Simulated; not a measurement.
YSb: several calculations on one system

Part 1: Relaxation

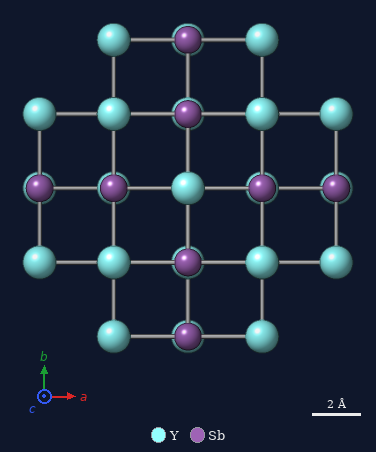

Starting structure of crystalline YSb (set up in Fm-3m). The picture is a ball-and-stick view of the conventional cell (4 times the calculation's cell), seen along the c axis. Lengths and directions refer to the drawn axes.

Computed with DFT PBEsol, scalar-relativistic, plane waves, PAW.

Input
```yaml
crystal:
  lattice:
    - [0.0, 3.095, 3.095]
    - [3.095, 0.0, 3.095]
    - [3.095, 3.095, 0.0]
  atoms:
    - { symbol: "Y", position: [0.5, 0.5, 0.5] }
    - { symbol: Sb, position: [0.0, 0.0, 0.0] }
basis:
  ecutwfc: 420
kpoints:
  mp_grid: { grid: [12, 12, 12] }
hamiltonian:
  xc: pbesol
scf:
  occupations: { method: gaussian, width: 0.1 }
output:
  forces: true
  stress: true
  eigenvalues: true
relax:
  adjacent_minimum: "off"
  f_tol: 0.005
  max_steps: 80
  cell: { stress_tol: 0.05 }
```

Launched with:
```bash
dft run input.yaml --threads 1 --pin off --max-ram 2560MiB --backend cpu --events-out ev --progress --plain --runs-dir out
```

**Where does the relaxation end?**

No atom moves by more than 0.005 Å relative to the cell. Cell: a = b = c 6.190 → 6.117 Å (−1.2 %). Volume −3.5 %. Among the contacts that change: Y1–Sb2 3.095 → 3.059 Å. The space group stays Fm-3m (No. 225). The energy falls by 7.3 meV per atom in 3 accepted moves (4 points after the start). All forces vanish by symmetry, so only the cell relaxes. The pressure goes from −2.18 to 0.00 GPa. The SCF was repeated once at an unchanged geometry on a basis and grid sized afresh for the cell, which shifted the energy by 0.1 meV per atom at most. Cost: 10 s on 1 thread of Intel(R) Xeon(R) 6975P-C (Granite Rapids) (shared host), peak memory 0.45 GiB.

After the run, drawn alike:

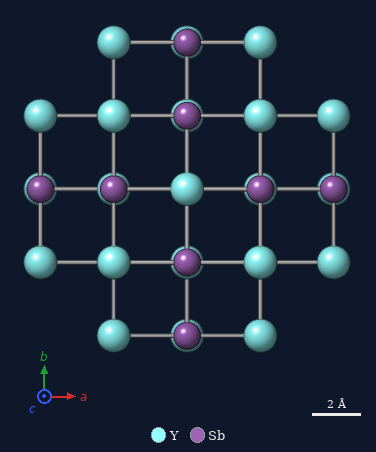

Part 2: A change

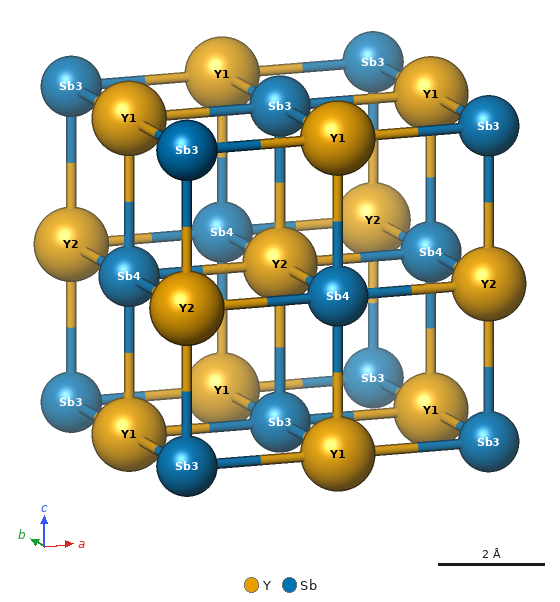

This is a crystal of YSb (set up in Fm-3m). Style: ball-and-stick. Shown: the conventional cell (2 times the calculation's cell), slightly off an axis. Lengths and directions refer to the drawn axes.

The calculation used DFT PBEsol, scalar-relativistic, plane waves, PAW. Set-up: plane-wave cutoff 420 eV; k-point mesh 12 × 12 × 10; occupations gaussian; smearing width 0.1 eV; no spin polarisation.

The variant: Equal strain along all axes, −4.0 %, is applied. Symmetry leaves the atoms no freedom, so this is a single point.

Q: What does the calculation give for the changed structure?

A: Among the bonded contacts that change: Sb–Y 3.059 → 2.936 Å. The space group stays Fm-3m (No. 225). The energy rises by 95.1 meV per atom. The pressure goes from 0.0 to 10.2 GPa. All forces vanish by symmetry.

Drawn alike, the variant:

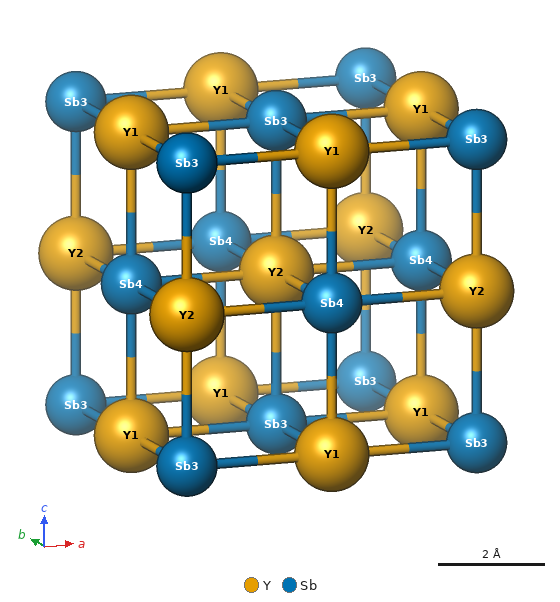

Part 3: Series

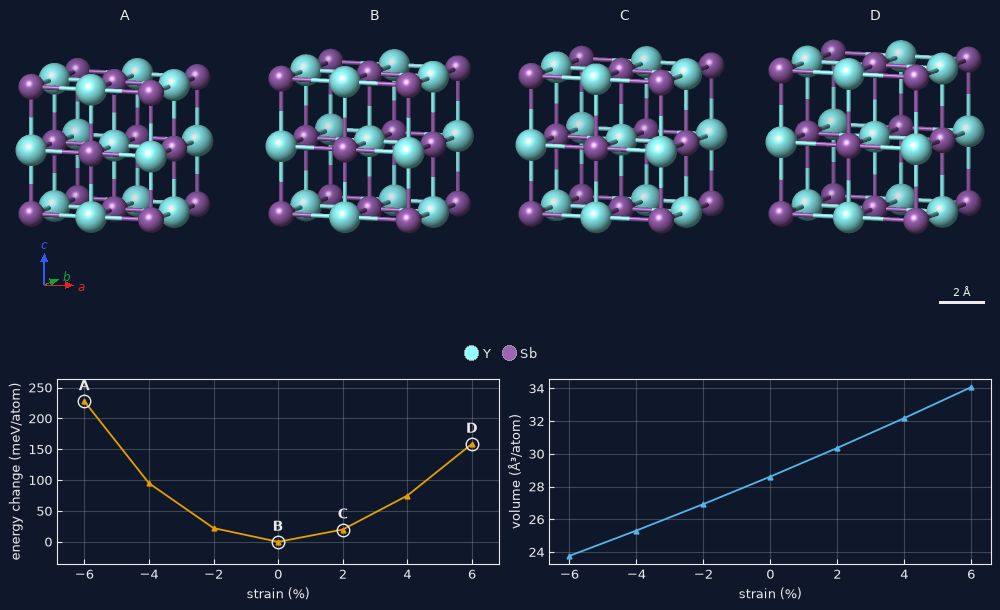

Members of a series of calculations on solid YSb (set up in Fm-3m), marked on the first curve. A ball-and-stick model of the conventional cell (2 times the calculation's cell), seen slightly off an axis. Lengths and directions refer to the drawn axes.

The calculation used DFT PBEsol, scalar-relativistic, plane waves, PAW. Set-up: plane-wave cutoff 420 eV; k-point mesh 12 × 12 × 10; occupations gaussian; smearing width 0.1 eV; no spin polarisation.

Which kind of strain is it, and how does the structure respond?

Equal strain along all axes, cell held, atoms relaxed. A (strain −6.0 %): energy change 228 meV/atom, volume 23.76 Å³ per atom. B (strain 0.0 %): energy change 0.0 meV/atom, volume 28.61 Å³ per atom. C (strain 2.0 %): energy change 19.9 meV/atom, volume 30.36 Å³ per atom. D (strain 6.0 %): energy change 159 meV/atom, volume 34.08 Å³ per atom. The rest compares A with D. The drawn cell changes as follows: a = b = c 5.750 → 6.484 Å (+12.8 %); the volume changes by +43.4 %. Near-neighbour distances before and after: Sb–Y 2.875 → 3.242 Å.
